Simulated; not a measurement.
## LaSiNi: an electron-density study

Space group I4_1md; computed without spin polarisation. The cell comes from a database of computed structures, not from a measurement.

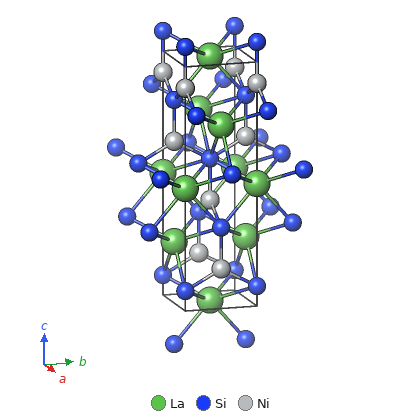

The conventional cell.

```
CELL_PARAMETERS angstrom
4.18517 0.00000 0.00000
0.00000 4.18517 0.00000
0.00000 0.00000 13.97194
ATOMIC_POSITIONS crystal
La 0.50000 0.50000 0.00183
La 0.00000 0.00000 0.50183
La 0.50000 0.00000 0.25183
La 0.00000 0.50000 0.75183
Si 0.00000 0.00000 0.08181
Si 0.50000 0.50000 0.58181
Si 0.00000 0.50000 0.33181
Si 0.50000 0.00000 0.83181
Ni 0.00000 0.50000 0.16264
Ni 0.50000 0.00000 0.66264
Ni 0.50000 0.50000 0.41264
Ni 0.00000 0.00000 0.91264
```

These are results of DFT PBE, scalar-relativistic, plane waves, PAW, not measurements.

Core electrons are frozen (PAW), so the maps are meaningful between the atoms, not at the nuclei.

Part 1: Bonding charge

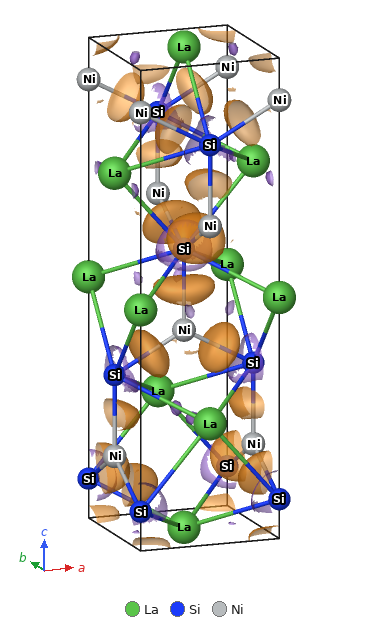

Density of the crystal less the sum of free-atom densities: orange surfaces at +0.03 and purple ones at −0.03 e/Å³, in the conventional cell seen slightly off an axis (the regions close to the nuclei are left out). Cores are masked to 1.0 Å (La), 0.8 Å (Si) and 0.8 Å (Ni).

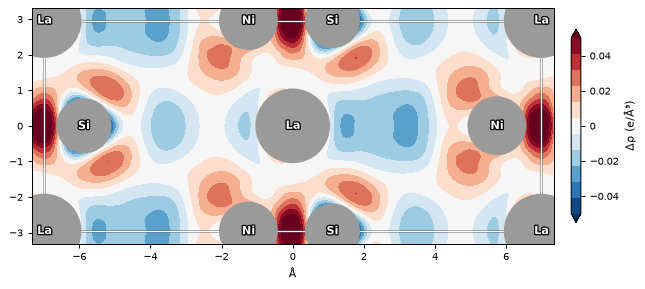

Second picture: a map on the (110) plane of the conventional cell, with grey discs over the atomic cores.

**Describe the bonding charge.**

Ni–Si (2.36 Å): Δρ is +0.07 e/Å³ at the midpoint.
- La–Ni (3.07 Å): Δρ is about zero at the midpoint (this contact isn't in the plane drawn).
- La–Si (3.16 Å): Δρ is about zero at the midpoint, so little or no bond charge builds up halfway.
- Over the whole cell, outside the masked cores, the largest gain, 0.07 e/Å³, lies 1.1 Å from a silicon nucleus and 1.2 Å from a nickel one, and the largest loss lies at the edge of the masked core of Si.
- The rearranged charge, half the integral of |Δρ|, is about 0.16 e an atom.
- Bader charges: La +1.40, Si −0.70 and Ni −0.70 e. Among metals such charges hang on how the charge between the atoms is shared out.

Part 2: States by energy

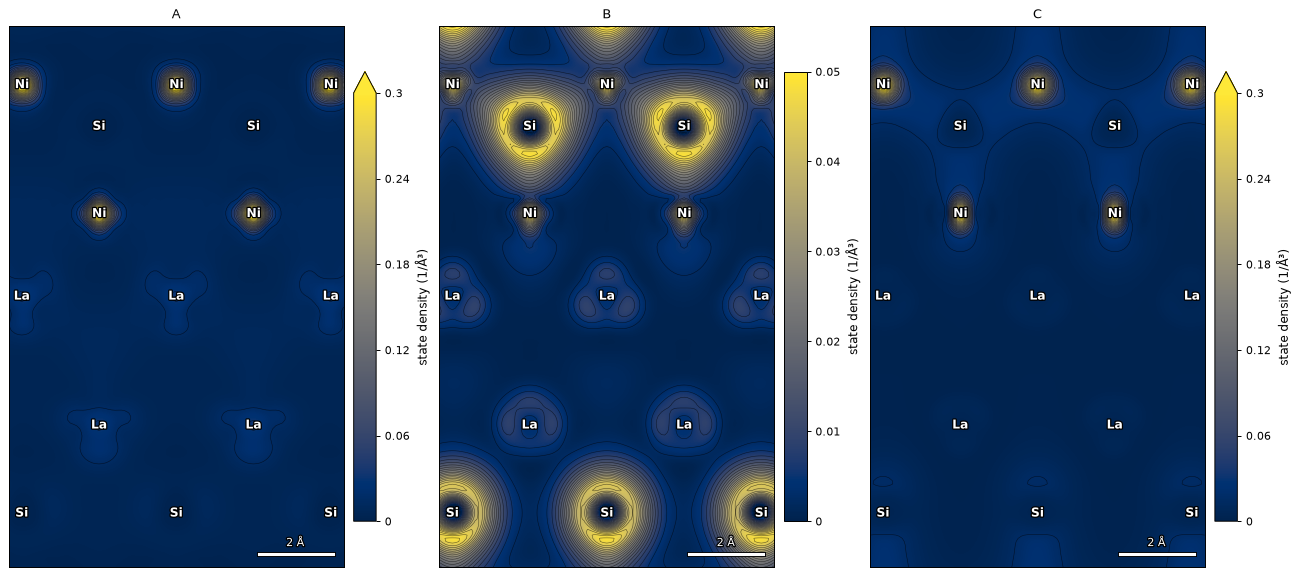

LaSiNi: densities of the states in three energy windows, on the (010) plane of the conventional cell.

**The windows, about the Fermi level, are −8.8 to −6.9 eV, −4.3 to −2.8 eV and 0.0 to +1.2 eV. Which panel shows which?**

Panel A: 0.0 to +1.2 eV, the empty states just over the Fermi level, mainly La 5d (50 %), Ni 3d (20 %) and Si 3p (20 %).
Panel B: −8.8 to −6.9 eV, a separate group of bands, mainly Si 3s (60 %), La 5d (15 %) and Ni 4s (10 %).
Panel C: −4.3 to −2.8 eV, the lower third of the occupied valence band, mainly Si 3p (40 %), Ni 3d (25 %) and La 5d (15 %).
The characters are Löwdin shares on a minimal set of atomic orbitals.

Part 3: Taking out a sublattice

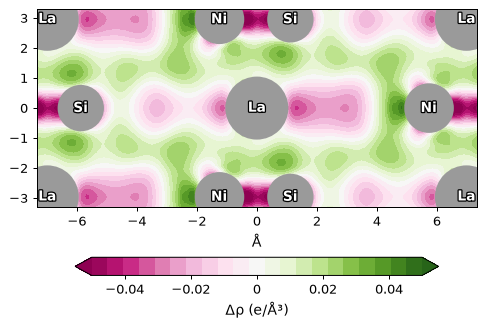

Density of the crystal less the densities of its La sublattice and of the rest (Si and Ni), each computed alone with the atoms in place (the rest with spin, the La sublattice without): a map on the (110) plane of the conventional cell, with grey discs over the atomic cores. Cores are masked to 1.0 Å (La), 0.8 Å (Si) and 0.8 Å (Ni).

**Which way does charge flow, and where does it go?**

Over the whole cell, outside the masked cores, the largest gain, 0.06 e/Å³, lies 0.9 Å from a silicon nucleus, and the largest loss lies at the edge of the masked core of Ni.
About 0.5 e is rearranged for each La atom.
By Bader's partition La carries +1.40 e, so it gives electrons to the rest. Among metals such charges hang on how the charge between the atoms is shared out.

**What is E(crystal) − E(La sublattice) − E(rest) for each La atom?**

E(crystal) − E(La sublattice) − E(rest) is −5.2 eV for each La atom (negative: bound). The references are the frozen sublattices, not the elements, so this isn't a formation energy. A moment in a sublattice run without spin would make it less negative.

Run times: 74 s (base cell), 54 s (state densities), 99 s (the rest) and 14 s (sublattice La), on 2 threads of Arm Neoverse N1, with other jobs on the host.
